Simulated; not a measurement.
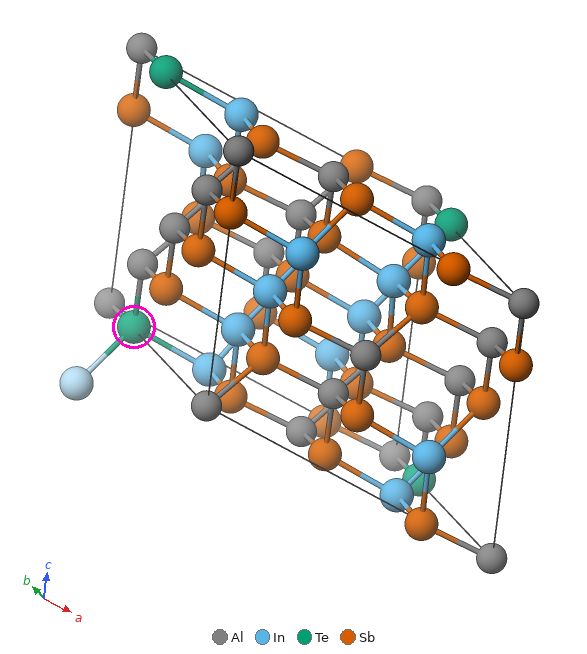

We look at a ball-and-stick model of the crystal slightly off an axis. One simulation cell is outlined, and atoms on its boundary appear in each equivalent place. The neighbours of the ringed atom that lie outside the box are added in fainter colours.

Contacts drawn as bonds: Al–Sb up to 3.38 Å, Al–Te up to 3.37 Å, In–Sb up to 3.58 Å, In–Te up to 3.64 Å (cut-off distances).

The composition is Al8In8Sb15Te.

How is Sb coordinated?

Answer. Each Sb has two Al and two In in a tetrahedral arrangement.

What element is marked by the ring, and how is it coordinated?

Answer. It is the only tellurium atom in the cell, bonded to two Al and two In in a distorted tetrahedral arrangement.

Does the bonding give isolated units, chains, sheets or a framework?

Answer. The bonds build a three-dimensional framework.

The initial geometry was a structure listed in the Materials Project, repeated into a supercell with a point defect put in. The atoms were relaxed in a fixed cell with the program, DFT PBE, scalar-relativistic, plane waves, PAW.

Run time: the PBE relaxation behind this (32 atoms in its input) needed 72 s (wall time) on 4 threads of virtual AMD Turin (Zen 5), with a peak memory of 3.4 GiB. Command: `dft run input.yaml --threads 4 --pin off --max-ram 10240MiB --backend cpu --events-out ev --progress --plain --runs-dir out`. The host was shared with other jobs. The program was a development build.
